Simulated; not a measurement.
System: YSe.

Space group Fm-3m; the calculation finds a residual pressure of about 3 GPa at this fixed cell.

Input

```
crystal:
  lattice:
    - [0.0, 2.8515, 2.8515]
    - [2.8515, 0.0, 2.8515]
    - [2.8515, 2.8515, 0.0]
  atoms:
    - { symbol: "Y", position: [0.5, 0.5, 0.5] }
    - { symbol: Se, position: [0.0, 0.0, 0.0] }
basis:
  ecutwfc: 420
  fft_grid_basis: typed
kpoints:
  mp_grid: { grid: [8, 8, 8] }
hamiltonian:
  xc: pbe
  pseudopotentials: { kind: paw }
scf:
  occupations: { method: gaussian, width: 0.05 }
output:
  forces: true
  stress: true
  eigenvalues: true
  bader: true
  write_density: true
  volumetric_format: npy
  elf: true
```

Command:

```sh
dft run input.yaml --threads 1 --pin off --max-ram 2560MiB --backend cpu --events-out ev --progress --plain --runs-dir out
```

The picture shows the conventional cell (a = 5.70 Å, b = 5.70 Å, c = 5.70 Å, α = 90.00°, β = 90.00°, γ = 90.00°).

Method: DFT PBE, scalar-relativistic, plane waves, PAW.

Question: What will a map of ρ − Σ ρ(atoms) show?

Answer: Se–Y (2.85 Å): Δρ is +0.02 e/Å³ at the midpoint.
Over the whole cell, outside the masked cores, the largest gain, 0.04 e/Å³, lies 1.0 Å from a selenium nucleus, and the largest loss, 0.02 e/Å³, lies 1.3 Å from an yttrium nucleus.
In all about 0.16 e an atom is rearranged against the free atoms.
Bader charges: Y +1.59 and Se −1.59 e.

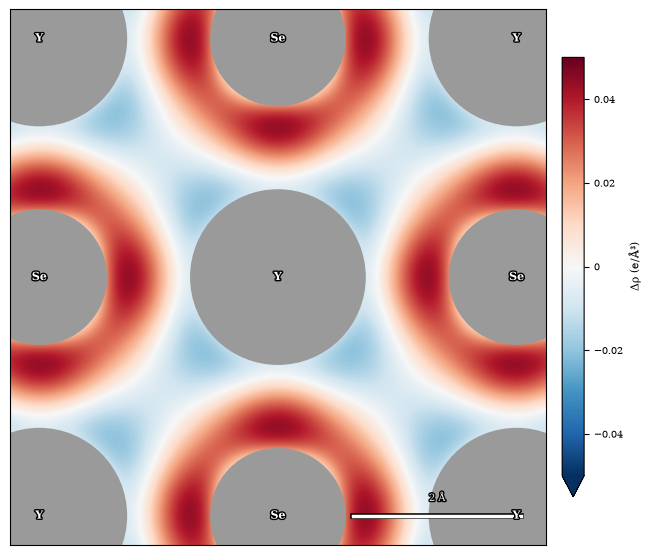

Computed deformation density: a map on the (100) plane of the conventional cell, with grey discs over the atomic cores.

Cores are masked to 1.0 Å (Y) and 0.8 Å (Se).

In a PAW calculation such maps are meaningful between the atoms, not at the nuclei.

Time and hardware: the run behind this (2 atoms in its input) took 20 s of wall time on one thread of Arm Neoverse N1, with a peak memory of 0.31 GiB. The host was shared, so the time is rough. The program was a development build.
